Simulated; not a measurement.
Read the following structure.

```
Si
1.0
     2.60849    0.00000    0.00000
    -1.30425    2.25902    0.00000
     0.00000    0.00000    2.47076
Si
1
Direct
  0.00000 0.00000 0.00000
```

Q: Give a crystallographic description of this input.

A: The element is silicon. The atoms follow space group P6/mmm (No. 191); the Bravais lattice is primitive hexagonal. This arrangement goes by the name simple hexagonal. The cell holds one atom.

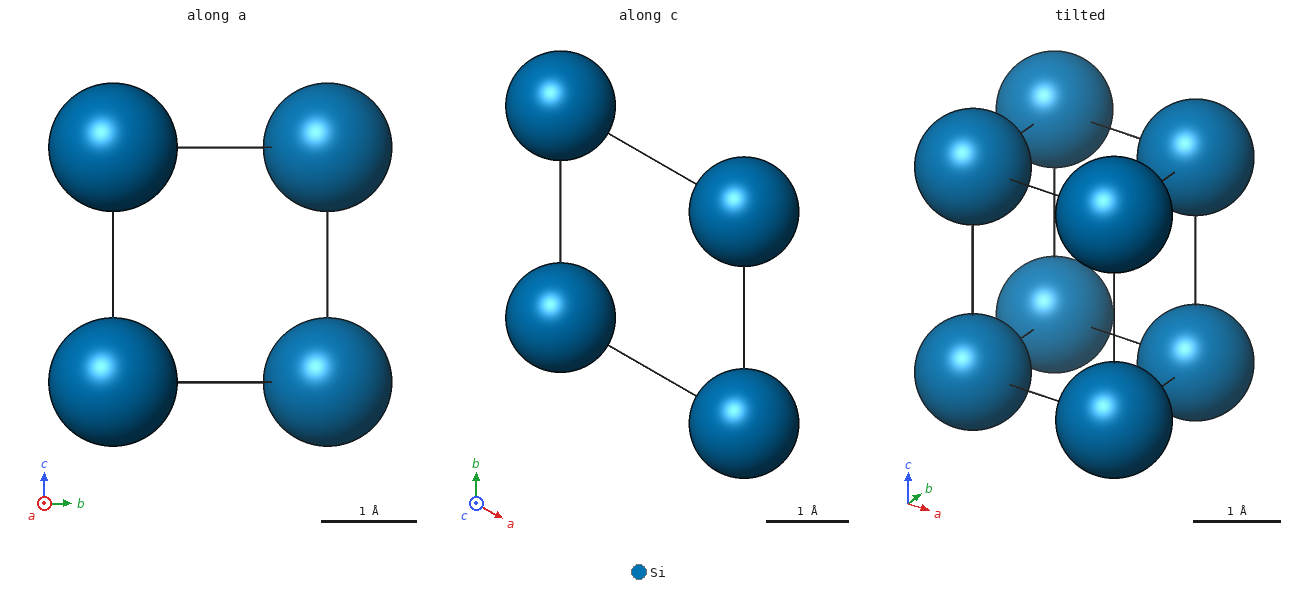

Crystal structure, spheres-only style, seen along the a axis, along the c axis and slightly off an axis. One conventional unit cell is framed, with atoms on its boundary repeated.

The starting point was a structure listed in the Materials Project. Atoms and cell were optimised with DFT LDA, scalar-relativistic, plane waves, PAW.

Cost: a run of the LDA cell relaxation behind this took 14 s (wall time) on one thread of Arm Neoverse V1, with a peak memory of 0.31 GiB. The host was shared with other jobs. The program was a development build.
